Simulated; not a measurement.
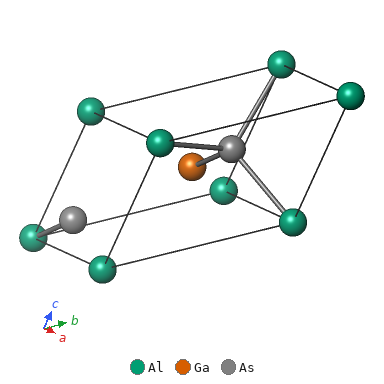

System: AlGaAs₂, space group R3m (No. 160). The picture shows the cell.

Structure:
```xyz
4
Lattice="2.0059 1.1581 6.5503 -2.0059 1.1581 6.5503 0.0000 -2.3162 6.5503" Properties=species:S:1:pos:R:3 pbc="T T T"
Al    0.0000    0.0000   19.6449
Ga    0.0000    0.0000    9.8295
As    0.0000    0.0000    2.4536
As    0.0000    0.0000   12.2862
```

Calculation: biaxial strain in the xy plane and strain along z of a crystal, fractional coordinates fixed, by plane-wave density functional theory with PAW datasets, free energies less that of the undisturbed cell, pressure positive in compression. Level: r2SCAN, no spin polarisation.

- wave cutoff: 500 eV
- k mesh: 12×12×12
- occupations: Gaussian
- smearing width: 0.05 eV
- k shift: (0, 0, 0) (mesh steps)
- start: relaxed

Predict the map of the energy change and pressure over strain zz and strain xx = yy. The grid: strain zz −0.08, 0, 0.08 ; strain xx = yy −0.08, 0, 0.08.

At the origin the energy is lower than all eight neighbouring grid points, so a minimum lies at or close to the given structure. The energy change is least, 0 meV/atom, at strain zz of 0 and strain xx = yy of 0, and largest, 402 meV/atom, at strain zz of −0.08 and strain xx = yy of −0.08. Near the origin the softest direction lies along strain zz, turned by about 11° so that strain xx = yy takes the opposite sign; the curvature across the valley is 2.4 times that along it. The pressure is least, −10.12 GPa, at strain zz of 0.08 and strain xx = yy of 0.08, and largest, 31.72 GPa, at strain zz of −0.08 and strain xx = yy of −0.08.

Energy change (meV/atom); rows strain xx = yy, columns strain zz:
```tsv
	-0.08	0	0.08
-0.08	402	237	250
0	106	0	64
0.08	214	143	232
```

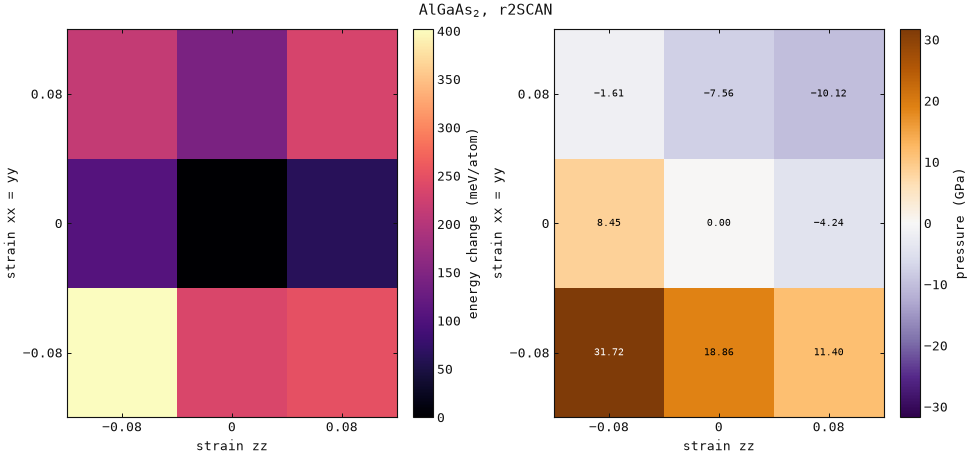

Keep in mind: gap closes along the scan on a mesh chosen for the insulator.

Run times: 9 of the runs behind this (r2SCAN single point; inputs of 4 atoms) needed 33 to 68 s of wall time each (median 49 s), on 1 to 2 threads of Arm Neoverse V2 or Intel Xeon at 2.7 GHz. Launch command of the longest: `dft run input.yaml --threads 1 --pin off --max-ram 2560MiB --backend cpu --events-out ev --progress --plain --runs-dir out`. The hosts were shared, and the program was a development build.
